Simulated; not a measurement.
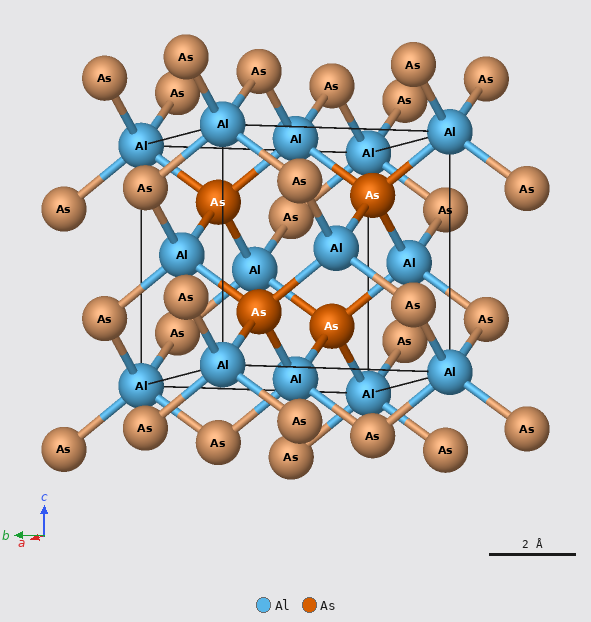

Fig. 1: The structure (ball-and-stick view of the cell 4 times as large as that of the calculation, set on its symmetry axes, seen at an oblique angle; neighbours outside the cell are drawn fainter).

Single-point calculation of AlAs

The run: single-point calculation of AlAs (2 atoms in the cell). Method and program: DFT r2SCAN, scalar-relativistic, plane waves, PAW, no spin polarisation.

The structure derives from an entry of the Crystallography Open Database.

**The program's output**
```
Engine: dft, x86_64-unknown-linux-gnu
Pseudopotentials: kind: paw
Pseudopotential: Al, paw, valence charge 3, recommended cutoff 500 eV (meta_gga), Al.paw
Pseudopotential: As, paw, valence charge 15, recommended cutoff 500 eV (meta_gga), As.paw
Functional definition: r2SCAN
  parameter k0 = 0.174
  parameter k1 = 0.065
  parameter a1 = 4.9479
  exchange = r2scan_x(k0 = k0, k1 = k1, a1 = a1)
  correlation = r2scan_c
Crystal: 2 atoms, lattice volume = 45.350 Å³
Basis set: ecut = 500 eV, 1139 PW (Γ), exchange–correlation on 120×120×120 points (64 copies of the dense FFT grid, shifted against one another)
Bands: 13, of which v1, the nominal top of the filled ones, is band 9 counted from 1 (8 counted from 0)
Symmetry: 24 space group operations
Space group: F-43m (ITA 216), of the structure as read, at distance tolerance 3.6e-5 Å
k-points: 16 of 216 (time reversal used)
Non-local potential: Al, projectors of the file, l = 0: 2, l = 1: 2, l = 2: 1
Non-local potential: As, projectors of the file, l = 0: 2, l = 1: 2, l = 2: 3, l = 3: 1
PAW form: soft (Blöchl's): semilocal exchange-correlation on the pseudo side does not see the compensation charge
PAW frozen core: Al, regenerated for the run's functional (the file was generated under x = pbe(κ = 0.804, μ = 0.2195149727645171), c = pbe(β = 0.06672455060314922))
PAW frozen core: As, regenerated for the run's functional (the file was generated under x = pbe(κ = 0.804, μ = 0.2195149727645171), c = pbe(β = 0.06672455060314922))
PAW one-centre angular grid: Al, 302 points (default); XC on 160 Gauss nodes
PAW one-centre angular grid: As, 590 points (default); XC on 160 Gauss nodes
Initial density: superposition of atomic densities (neutral atoms: chi_scale 0, normalization atom), corrected by the library's trained network
Initial wavefunctions: pseudopotential atomic-orbital guess
Functional: x = r2scan, c = r2scan; τ floored in thin density (d = 2e-4 eV/Å³)
SCF iter   1: F=—  HF=-5406.212639 eV  |F-HF|=—  |Δ(HF+E_count)|=         —  Δρ=3.28e-3  dr2=9.53e-3  dr2_τ=9.19e-3  ethr=1.77e-3  ⟨swp⟩=5.2  Hψ=1233  notcnv=0
preconditioner: auto → none  [insulator: Δε(μ)=1.796 eV  Ē_g=10.605 eV  σ=0.100 eV  W_gap=1.00  n_scr=14 (ndim 8)  ℏωp=15.6 eV  f_vac=0.006  D(μ)=0.00/eV (n_scr^D=0)  ε∞_Penn≈3.2]
SCF iter   2: F=—  HF=-5406.234136 eV  |F-HF|=—  |Δ(HF+E_count)|=   2.15e-2  Δρ=1.57e-3  dr2=9.92e-4  dr2_τ=3.13e-5  ethr=5.30e-5  ⟨swp⟩=2.0  Hψ=544  notcnv=0
SCF iter   3: F=—  HF=-5406.234138 eV  |F-HF|=—  |Δ(HF+E_count)|=   2.85e-6  Δρ=7.58e-4  dr2=1.91e-4  dr2_τ=3.25e-6  ethr=5.51e-6  ⟨swp⟩=3.0  Hψ=397  notcnv=0
SCF iter   4: F=—  HF=-5406.234190 eV  |F-HF|=—  |Δ(HF+E_count)|=   5.15e-5  Δρ=1.15e-4  dr2=3.32e-6  dr2_τ=5.66e-8  ethr=1.06e-6  ⟨swp⟩=2.0  Hψ=265  notcnv=0
SCF iter   5: F=—  HF=-5406.234191 eV  |F-HF|=—  |Δ(HF+E_count)|=   1.33e-6  Δρ=1.67e-5  dr2=9.71e-8  dr2_τ=7.87e-10  ethr=1.84e-8  ⟨swp⟩=2.8  Hψ=351  notcnv=0
SCF iter   6: F=-5406.234191 eV  HF=-5406.234191 eV  |F-HF|=2.44e-9  |Δ(HF+E_count)|=   7.22e-8  Δρ=2.98e-6  dr2=4.39e-9  dr2_τ=1.11e-10  ethr=5.40e-10  ⟨swp⟩=5.1  Hψ=913  notcnv=0
SCF 1 converged in 6 iterations: F = -5406.234191 eV  dr2 = 4.39e-9
  greatest PAW one-centre occupation: 0.999 electrons in one spin orbital (limit 2), on the As atom at site 1 (counted from 0), in its partial waves of l = 2
```

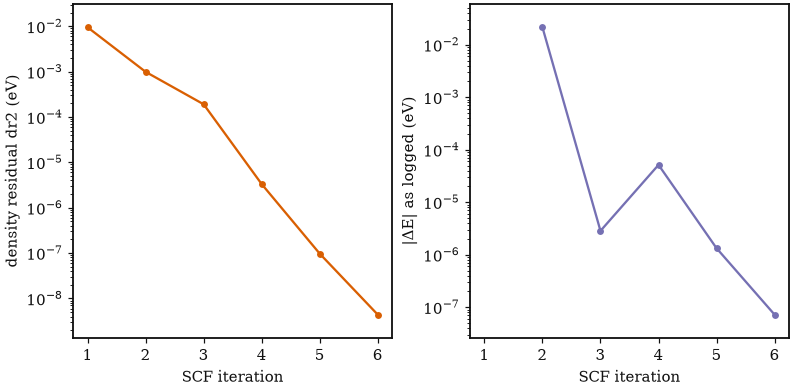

Fig. 2: Convergence of the self-consistent field: density residual dr2 and size of the energy change against the SCF iteration. The residual falls at every step.

```
SCF converged after 6 iterations
Free energy (F): -5406.234191 eV
Harris-Foulkes:  -5406.234191 eV  (|F-HF|=2.44e-9)
Internal energy: -5406.234191 eV  (E = F + TS)
E sigma→0 (E₀):  -5406.234191 eV
Fermi energy:    7.059673 eV
--- Per-component energies (eV) ---
  E_band       = -276.961860
  E_kinetic    = 127.160569
  E_local      = -2115.925835  (includes V_loc(G=0)·N_el)
  E_nonlocal   = -660.189603
  E_hartree    = 1133.206451
  E_xc         = -111.371149
  E_vxc        = -115.875646  (∫ρ·V_xc dr)
  E_paw        = -2321.261042  (= ΣΔE_a)
  E_vpaw       = 215.906097  (= ΣTr[D̂ρ^β])
  E_aug_tail   = -0.000007  (compensation charges beyond the density's cutoff)
  E_vtau       = 5.547475  (kinetic-family band-sum trace: ∫τ·v_τ [+ j·A + Jᵃ·Aᵃ] dr)
  E_ewald      = -1456.336059
  E_core_change = -1.517516  (= ΣΔE_core)
  E_smearing   = -0.000000  (= −TS)
  E_closure    = 0.000000  (closes the sum)
  Σ components = -5406.234191   (vs F -5406.234191, Δ=0.00e0)
--- Forces (eV/Å), atoms counted from 1 ---
  atom   1  Al     0.00000000    -0.00000000     0.00000000
  atom   2  As    -0.00000000    -0.00000000    -0.00000000
  max |Σ_I F_I| component: 1.94e-16 eV/Å
--- Stress (GPa, compression-positive) ---
        0.717236       0.000000      -0.000000
       -0.000000       0.717236       0.000000
       -0.000000       0.000000       0.717236
  P = ⅓ Tr σ = 0.7172 GPa (7.172 kbar)
--- Band table (eV; the first three rows and the last of 16) ---
  k-point 0: bands = ["-28.7916", "-28.7916", "-28.7916", "-28.7783", "-28.7783", "-6.1586", "6.1604", "6.1604", "6.1604", "8.8690", "10.8829", "10.8829", "10.8829"]
  k-point 1: bands = ["-28.7915", "-28.7913", "-28.7913", "-28.7783", "-28.7783", "-5.8776", "4.0875", "5.8919", "5.8919", "9.5374", "11.3379", "11.3379", "11.8995"]
  k-point 2: bands = ["-28.7913", "-28.7908", "-28.7908", "-28.7782", "-28.7782", "-5.1672", "1.5951", "5.4776", "5.4776", "9.0501", "11.4720", "11.4720", "14.3161"]
  k-point 15: bands = ["-28.7918", "-28.7901", "-28.7894", "-28.7787", "-28.7776", "-4.0716", "0.8803", "3.1465", "3.4172", "9.7265", "10.7292", "13.9241", "14.6159"]
```

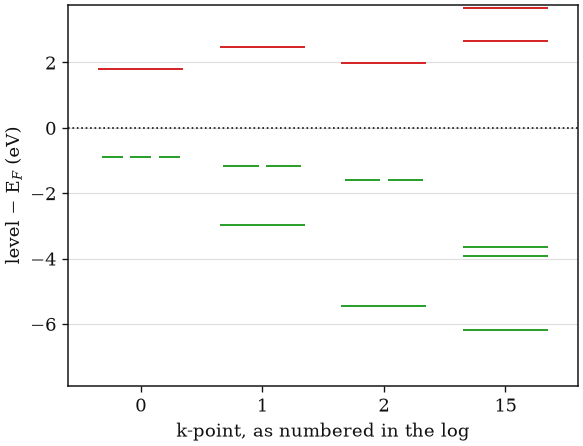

Fig. 3: Kohn–Sham levels near the Fermi level (dotted) at the few k-points that the log prints; levels within 0.02 eV of each other stand side by side. Among these points the highest filled and lowest empty levels are 2.71 eV apart; the gap on the full mesh, 1.80 eV, has an edge at a point that isn't printed.

This output came from the following input.

**The input**
```yaml
crystal:
  lattice:
    - [0.0, 2.8304, 2.8304]
    - [2.8304, 0.0, 2.8304]
    - [2.8304, 2.8304, 0.0]
  atoms:
    - { symbol: Al, position: [0.0, 0.0, 0.0] }
    - { symbol: As, position: [0.25, 0.25, 0.25] }
basis:
  ecutwfc: 500
kpoints:
  mp_grid: { grid: [6, 6, 6] }
hamiltonian:
  xc: r2scan
scf:
  occupations: { method: gaussian, width: 0.1 }
output:
  forces: true
  stress: true
  eigenvalues: true
```

Run as:
```bash
dft run input.yaml --threads 1 --pin off --max-ram 2560MiB --backend cpu --events-out ev --progress --plain --runs-dir out
```

**Results in brief**

- outcome: converged
- space group (tolerance 0.01 Å): F-43m (216)
- electrons treated: 18
- free energy: −5406.2342 eV
- Fermi energy: 7.060 eV
- gap on the k-point mesh: 1.80 eV
- pressure: 0.72 GPa
- largest force (length of the vector): under 0.001 eV/Å
- hardware: 1 thread of Intel Xeon @ 2.50GHz (Skylake/Cascade Lake), 189 GiB of memory available, shared host
- wall time: 6.5 s
- peak memory: 0.43 GiB
